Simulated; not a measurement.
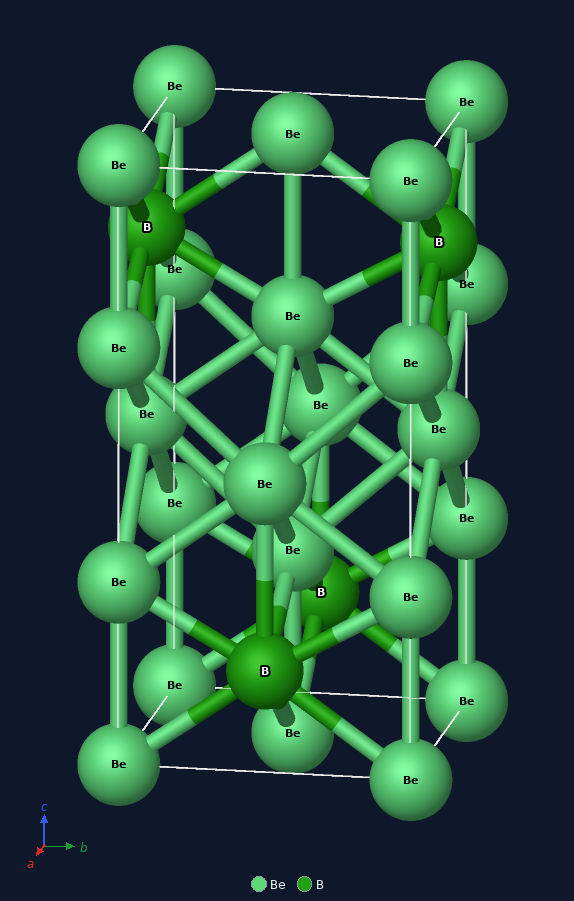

Crystal structure, ball-and-stick style, seen slightly off an axis. The conventional unit cell is outlined; an atom on or near a face, edge or corner is repeated at each equivalent position.

The cell is given by a = 3.369 Å, b = 3.369 Å, c = 7.050 Å, α = 90.00°, β = 90.00°, γ = 90.00°.

Q: What is the formula unit?

A: Be4B. The cell holds 8 Be, 2 B, counting shared atoms by their share.

Q: Give the space group.

A: P4/nmm (No. 129), with Be on 2a, Be on 2c, Be on 4f and B on 2c.

Source of the structure: a structure as deposited in the Crystallography Open Database. The atoms were relaxed in a fixed cell with DFT, PBE, plane-wave PAW, scalar-relativistic, frozen cores.

Run time: the run behind this (10 atoms in its input) needed 3.1 s on one thread of AMD EPYC 9R45 (Zen 5), with a peak memory of 0.45 GiB. The host was shared with other jobs. The program was a development build.
